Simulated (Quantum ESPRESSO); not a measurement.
# BaC2 (I4/mmm) in Quantum ESPRESSO: a series of runs

The runs below take BaC2 through dielectric tensor, with LDA.

All numbers are computed with Quantum ESPRESSO 7.5; they aren't measurements. Logs are shortened: lines on timing, memory, paths and dates and some standing lists are left out, and cuts for length are marked.

### Step 1. The crystal as given

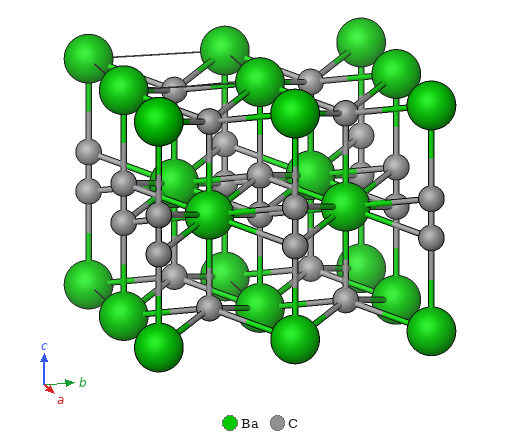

The structure, seen slightly off an axis (barium green, carbon grey).

The cell comes from a database or a generator and needn't be the stable form of this composition.

### Step 2. Dielectric tensor, LDA

The input, pw.in:

```
&CONTROL
  calculation = 'scf'
  prefix = 'pwscf'
  outdir = './tmp'
  pseudo_dir = './pseudo'
  tprnfor = .true.
  tstress = .true.
  disk_io = 'low'
/
&SYSTEM
  ibrav = 0
  celldm(1) = 8
  nat = 3
  ntyp = 2
  ecutwfc = 45
  ecutrho = 360
  nbnd = 15
  occupations = 'smearing'
  smearing = 'fd'
  degauss = 0.00367493
/
&ELECTRONS
  conv_thr = 6d-10
  electron_maxstep = 120
  mixing_beta = 0.5
/
ATOMIC_SPECIES
Ba   137.3270 ba_lda_v1.uspp.F.UPF
C     12.0110 c_lda_v1.2.uspp.F.UPF
CELL_PARAMETERS alat
 -0.5205063999827   0.5205063999827   0.8585245464837
  0.5205063999827  -0.5205063999827   0.8585245464837
  0.5205063999827   0.5205063999827  -0.8585245464837
ATOMIC_POSITIONS crystal
Ba     0.0000000000    0.0000000000    0.0000000000
C      0.4129920000    0.4129920000    0.0000000000
C      0.5870080000    0.5870080000    0.0000000000
K_POINTS automatic
4 4 4 1 1 1
```

The input, gamma.in:

```
&CONTROL
  calculation = 'bands'
  prefix = 'pwscf'
  outdir = './tmp'
  pseudo_dir = './pseudo'
  disk_io = 'low'
  verbosity = 'high'
/
&SYSTEM
  ibrav = 0
  celldm(1) = 8
  nat = 3
  ntyp = 2
  ecutwfc = 45
  ecutrho = 360
  nbnd = 15
  occupations = 'smearing'
  smearing = 'fd'
  degauss = 0.00367493
/
&ELECTRONS
  conv_thr = 1d-08
  electron_maxstep = 120
  mixing_beta = 0.5
  diago_full_acc = .true.
  startingwfc = 'random'
/
ATOMIC_SPECIES
Ba   137.3270 ba_lda_v1.uspp.F.UPF
C     12.0110 c_lda_v1.2.uspp.F.UPF
CELL_PARAMETERS alat
 -0.5205063999827   0.5205063999827   0.8585245464837
  0.5205063999827  -0.5205063999827   0.8585245464837
  0.5205063999827   0.5205063999827  -0.8585245464837
ATOMIC_POSITIONS crystal
Ba     0.0000000000    0.0000000000    0.0000000000
C      0.4129920000    0.4129920000    0.0000000000
C      0.5870080000    0.5870080000    0.0000000000
K_POINTS crystal
1
0.0 0.0 0.0 1
```

The input, scf2.in:

```
&CONTROL
  calculation = 'scf'
  prefix = 'pwscf'
  outdir = './tmp'
  pseudo_dir = './pseudo'
  tprnfor = .true.
  tstress = .true.
  disk_io = 'low'
/
&SYSTEM
  ibrav = 0
  celldm(1) = 8
  nat = 3
  ntyp = 2
  ecutwfc = 45
  ecutrho = 360
  nbnd = 15
  occupations = 'fixed'
/
&ELECTRONS
  conv_thr = 1d-13
  electron_maxstep = 120
  mixing_beta = 0.5
  startingpot = 'file'
/
ATOMIC_SPECIES
Ba   137.3270 ba_lda_v1.uspp.F.UPF
C     12.0110 c_lda_v1.2.uspp.F.UPF
CELL_PARAMETERS alat
 -0.5205063999827   0.5205063999827   0.8585245464837
  0.5205063999827  -0.5205063999827   0.8585245464837
  0.5205063999827   0.5205063999827  -0.8585245464837
ATOMIC_POSITIONS crystal
Ba     0.0000000000    0.0000000000    0.0000000000
C      0.4129920000    0.4129920000    0.0000000000
C      0.5870080000    0.5870080000    0.0000000000
K_POINTS automatic
4 4 4 1 1 1
```

The input, ph.in:

```
dielectric of BaC2
&INPUTPH
  prefix = 'pwscf'
  outdir = './tmp'
  tr2_ph = 1d-18
  fildyn = 'dyn'
  niter_ph = 90
  alpha_mix(1) = 0.7
  epsil = .true.
  trans = .false.
  zeu = .true.
/
0.0000000000 0.0000000000 0.0000000000
```

Potentials or basis: GBRV 1.5 LDA.

Run with:

```bash
> OMP_NUM_THREADS=1 pw.x -in pw.in > pw.out
> OMP_NUM_THREADS=1 pw.x -in gamma.in > gamma.out
> OMP_NUM_THREADS=1 pw.x -in scf2.in > scf2.out
> OMP_NUM_THREADS=1 ph.x -in ph.in > ph.out
```

pw.out:

```text
This program is part of the open-source Quantum ESPRESSO suite
     for quantum simulation of materials; please cite
[... 9 lines left out ...]
     --------------------
     sticks:   dense  smooth     PW     G-vecs:    dense   smooth      PW
     Sum        2331    1165    339                54933    19469    3143

     Using Slab Decomposition

     bravais-lattice index     =            0
     lattice parameter (alat)  =       8.0000  a.u.
     unit-cell volume          =     476.3595 (a.u.)^3
     number of atoms/cell      =            3
     number of atomic types    =            2
     number of electrons       =        18.00
     number of Kohn-Sham states=           15
     kinetic-energy cutoff     =      45.0000  Ry
     charge density cutoff     =     360.0000  Ry
     scf convergence threshold =      6.0E-10
     mixing beta               =       0.5000
     number of iterations used =            8  plain     mixing
     Exchange-correlation= SLA  PZ   NOGX NOGC
                           (   1   1   0   0   0   0   0)

     celldm(1)=   8.000000  celldm(2)=   0.000000  celldm(3)=   0.000000
     celldm(4)=   0.000000  celldm(5)=   0.000000  celldm(6)=   0.000000

     crystal axes: (cart. coord. in units of alat)
               a(1) = (  -0.520506   0.520506   0.858525 )
               a(2) = (   0.520506  -0.520506   0.858525 )
               a(3) = (   0.520506   0.520506  -0.858525 )

     reciprocal axes: (cart. coord. in units 2 pi/alat)
               b(1) = ( -0.000000  0.960603  0.582395 )
               b(2) = (  0.960603 -0.000000  0.582395 )
               b(3) = (  0.960603  0.960603  0.000000 )

     PseudoPot. # 1 for Ba read from file:
     ba_lda_v1.uspp.F.UPF
     Pseudo is Ultrasoft + core correction, Zval = 10.0
     Generated by new atomic code, or converted to UPF format
     Using radial grid of  907 points,  7 beta functions with:
                l(1) =   0
                l(2) =   0
                l(3) =   1
                l(4) =   1
                l(5) =   2
                l(6) =   2
                l(7) =   3
     Q(r) pseudized with  6 coefficients,  rinner =    1.700   1.700   1.700
                                                       1.700   1.700   1.700
                                                       1.700

     PseudoPot. # 2 for C  read from file:
     c_lda_v1.2.uspp.F.UPF
     Pseudo is Ultrasoft + core correction, Zval =  4.0
     Generated by new atomic code, or converted to UPF format
     Using radial grid of  721 points,  4 beta functions with:
                l(1) =   0
                l(2) =   0
                l(3) =   1
                l(4) =   1
     Q(r) pseudized with  8 coefficients,  rinner =    1.100   1.100   1.100

     atomic species   valence    mass     pseudopotential
     Ba               10.00   137.32700     Ba( 1.00)
     C                 4.00    12.01100     C ( 1.00)

     16 Sym. Ops., with inversion, found

   Cartesian axes

     site n.     atom                  positions (alat units)
         1        Ba     tau(   1) = (   0.0000000   0.0000000   0.0000000  )
         2        C      tau(   2) = (  -0.0000000  -0.0000000   0.7091275  )
         3        C      tau(   3) = (   0.0000000   0.0000000   1.0079216  )

     number of k points=    11  Fermi-Dirac smearing, width (Ry)=  0.0037
                       cart. coord. in units 2pi/alat
        k(    1) = (   0.2401507   0.2401507   0.1455986), wk =   0.2500000
        k(    2) = (   0.4803015   0.4803015   0.1455986), wk =   0.1250000
        k(    3) = (   0.0000000   0.0000000   0.1455986), wk =   0.0625000
        k(    4) = (   0.4803015   0.2401507   0.2911973), wk =   0.2500000
        k(    5) = (   0.0000000  -0.2401507   0.2911973), wk =   0.2500000
        k(    6) = (  -0.0000000   0.4803015  -0.1455986), wk =   0.2500000
        k(    7) = (  -0.7204522  -0.2401507  -0.1455986), wk =   0.2500000
        k(    8) = (   0.0000000   0.2401507   0.0000000), wk =   0.1250000
        k(    9) = (   0.2401507   0.4803015   0.0000000), wk =   0.2500000
        k(   10) = (   0.0000000  -0.0000000   0.4367959), wk =   0.0625000
        k(   11) = (  -0.0000000   0.7204522   0.0000000), wk =   0.1250000

     Dense  grid:    54933 G-vectors     FFT dimensions: (  60,  60,  60)

     Smooth grid:    19469 G-vectors     FFT dimensions: (  40,  40,  40)

     Initial potential from superposition of free atoms

     starting charge      17.9872, renormalised to      18.0000

     negative rho (up, down):  9.811E-02 0.000E+00
     Starting wfcs are   21 randomized atomic wfcs

     Self-consistent Calculation

     iteration #  1     ecut=    45.00 Ry     beta= 0.50
     Davidson diagonalization with overlap
     ethr =  1.00E-02,  avg # of iterations =  2.0

     negative rho (up, down):  9.534E-02 0.000E+00

     total energy              =     -93.18873372 Ry
     estimated scf accuracy    <       0.66220696 Ry

     iteration #  2     ecut=    45.00 Ry     beta= 0.50
     Davidson diagonalization with overlap
     ethr =  3.68E-03,  avg # of iterations =  2.0

     negative rho (up, down):  9.419E-02 0.000E+00

     total energy              =     -93.34657438 Ry
     estimated scf accuracy    <       0.04183106 Ry

     iteration #  3     ecut=    45.00 Ry     beta= 0.50
     Davidson diagonalization with overlap
     ethr =  2.32E-04,  avg # of iterations =  3.8

     negative rho (up, down):  9.253E-02 0.000E+00

     total energy              =     -93.35161057 Ry
     estimated scf accuracy    <       0.00426045 Ry

     iteration #  4     ecut=    45.00 Ry     beta= 0.50
     Davidson diagonalization with overlap
     ethr =  2.37E-05,  avg # of iterations =  7.7

     negative rho (up, down):  9.222E-02 0.000E+00

     total energy              =     -93.35184863 Ry
     estimated scf accuracy    <       0.00016963 Ry

     iteration #  5     ecut=    45.00 Ry     beta= 0.50
     Davidson diagonalization with overlap
     ethr =  9.42E-07,  avg # of iterations =  5.2

     negative rho (up, down):  9.207E-02 0.000E+00

     total energy              =     -93.35189674 Ry
     estimated scf accuracy    <       0.00001894 Ry

     iteration #  6     ecut=    45.00 Ry     beta= 0.50
     Davidson diagonalization with overlap
     ethr =  1.05E-07,  avg # of iterations =  2.0

     negative rho (up, down):  9.204E-02 0.000E+00

     total energy              =     -93.35189999 Ry
     estimated scf accuracy    <       0.00000027 Ry

     iteration #  7     ecut=    45.00 Ry     beta= 0.50
     Davidson diagonalization with overlap
     ethr =  1.48E-09,  avg # of iterations =  2.3

     negative rho (up, down):  9.204E-02 0.000E+00

     total energy              =     -93.35190004 Ry
     estimated scf accuracy    <       0.00000002 Ry

     iteration #  8     ecut=    45.00 Ry     beta= 0.50
     Davidson diagonalization with overlap
     ethr =  9.29E-11,  avg # of iterations =  2.7

     negative rho (up, down):  9.204E-02 0.000E+00

     total energy              =     -93.35190004 Ry
     estimated scf accuracy    <          2.5E-09 Ry

     iteration #  9     ecut=    45.00 Ry     beta= 0.50
     Davidson diagonalization with overlap
     ethr =  1.39E-11,  avg # of iterations =  2.0

     negative rho (up, down):  9.204E-02 0.000E+00

     End of self-consistent calculation

          k = 0.2402 0.2402 0.1456 (  2431 PWs)   bands (ev):

   -21.5637  -7.9444  -6.7807  -6.6100  -6.2695   1.4569   2.5980   3.3844
     3.8030   6.9366   9.5942   9.7102  10.1919  10.7128  12.3354

          k = 0.4803 0.4803 0.1456 (  2440 PWs)   bands (ev):

   -21.5403  -7.5585  -7.0226  -6.9156  -6.6104   1.6015   3.1975   3.4044
     4.0408   6.3003   8.8143  10.8565  12.3786  12.5643  12.7904

          k = 0.0000 0.0000 0.1456 (  2415 PWs)   bands (ev):

   -21.5878  -7.5867  -6.6418  -6.6418  -6.5449   1.4913   3.4146   3.4948
     3.4948   7.9001   7.9360   7.9360   9.2343  10.3524  12.1444

          k = 0.4803 0.2402 0.2912 (  2426 PWs)   bands (ev):

   -21.5493  -7.9951  -6.7942  -6.6587  -6.3639   1.2288   2.8438   3.0089
     4.3669   7.9388   8.0700  10.7603  11.5686  11.9164  12.1717

          k = 0.0000-0.2402 0.2912 (  2425 PWs)   bands (ev):

   -21.5683  -7.9708  -6.6702  -6.6411  -6.2768   1.1519   2.8384   3.0741
     4.3093   8.3081   9.0113   9.1838  10.4450  11.2169  11.4098

          k =-0.0000 0.4803-0.1456 (  2426 PWs)   bands (ev):

   -21.5583  -8.1981  -6.6798  -6.6064  -6.0562   1.3164   2.3946   2.7719
     4.0645   8.4398   9.3212   9.9329  10.8522  11.4179  12.0958

          k =-0.7205-0.2402-0.1456 (  2426 PWs)   bands (ev):

   -21.5541  -7.9267  -6.8685  -6.7497  -6.2611   1.3860   2.6858   3.2155
     4.2309   8.2889   8.8632   9.5931  10.9016  11.6618  12.3848

          k = 0.0000 0.2402 0.0000 (  2439 PWs)   bands (ev):

   -21.5779  -7.9198  -6.6074  -6.5877  -6.2842   1.8866   2.5056   3.1398
     3.4295   7.5460   7.9641   9.0409  10.1624  11.2958  12.2848

          k = 0.2402 0.4803 0.0000 (  2433 PWs)   bands (ev):

   -21.5494  -7.9453  -6.7983  -6.6953  -6.4152   1.7652   2.7682   3.0637
     3.7437   6.6325  10.2923  10.5713  11.2226  11.4482  12.1436

          k = 0.0000-0.0000 0.4368 (  2406 PWs)   bands (ev):

   -21.5687  -7.5736  -6.8215  -6.7083  -6.7083   1.3886   3.3987   3.3987
     4.2751   7.1601  10.0327  10.0783  10.0783  10.7947  12.1077

          k =-0.0000 0.7205 0.0000 (  2421 PWs)   bands (ev):

   -21.5588  -7.9078  -6.8827  -6.6748  -6.3348   1.5755   2.8130   3.0642
     4.0856   8.0711   9.7062  10.4838  11.1046  11.3108  11.3961

     the Fermi energy is     5.3614 ev

!    total energy              =     -93.35190004 Ry
     estimated scf accuracy    <          2.7E-11 Ry
     smearing contrib. (-TS)   =      -0.00000000 Ry
     internal energy E=F+TS    =     -93.35190004 Ry

     The total energy is F=E-TS. E is the sum of the following terms:
     one-electron contribution =     -11.95404619 Ry
     hartree contribution      =      12.96105704 Ry
     xc contribution           =     -34.64028727 Ry
     ewald contribution        =     -59.71862362 Ry

     convergence has been achieved in   9 iterations

     negative rho (up, down):  9.204E-02 0.000E+00

     Forces acting on atoms (cartesian axes, Ry/au):

     atom    1 type  1   force =    -0.00000000   -0.00000000   -0.00000000
     atom    2 type  2   force =    -0.00000000    0.00000000    0.01808045
     atom    3 type  2   force =    -0.00000000   -0.00000000   -0.01808045

     Total force =     0.025570     Total SCF correction =     0.000002

     Computing stress (Cartesian axis) and pressure

     negative rho (up, down):  9.204E-02 0.000E+00
          total   stress  (Ry/bohr**3)                   (kbar)     P=      -39.24
  -0.00023069   0.00000000   0.00000000          -33.94        0.00        0.00
   0.00000000  -0.00023069   0.00000000            0.00      -33.94        0.00
  -0.00000000  -0.00000000  -0.00033881           -0.00       -0.00      -49.84

=------------------------------------------------------------------------------=
   JOB DONE.
=------------------------------------------------------------------------------=
```

It took 2.3 min on 1 thread of Arm Neoverse V1, shared host; peak memory 0.39 GiB.

What came out:

```
Free energy                             : -1270.1173 eV
Pressure                                : -3.9 GPa
Largest force                           : 0.465 eV/Å
Electronic dielectric tensor (diagonal) : 3.37, 3.37, 3.83
Born charges (mean of the diagonal)     : Ba +2.50; C -1.25 e
```

Forces on the atoms (eV/Å):
```
Ba   0.000  0.000  0.000
C    0.000  0.000  0.465
C    0.000  0.000 -0.465
```

Electronic dielectric tensor:
```
3.37 0.00 0.00
0.00 3.37 0.00
0.00 0.00 3.83
```

Born effective charge tensors (e):
atom 1, Ba
```
2.53 0.00 0.00
0.00 2.53 0.00
0.00 0.00 2.43
```
atom 2, C
```
-1.27  0.00  0.00
 0.00 -1.27  0.00
 0.00  0.00 -1.21
```
atom 3, C
```
-1.27  0.00  0.00
 0.00 -1.27  0.00
 0.00  0.00 -1.21
```

Caveat: the cell is more than 3 GPa from zero pressure, which shifts response properties. The run has no spin-orbit coupling, so splittings on Ba are missing.

[end of part 1 of 2]
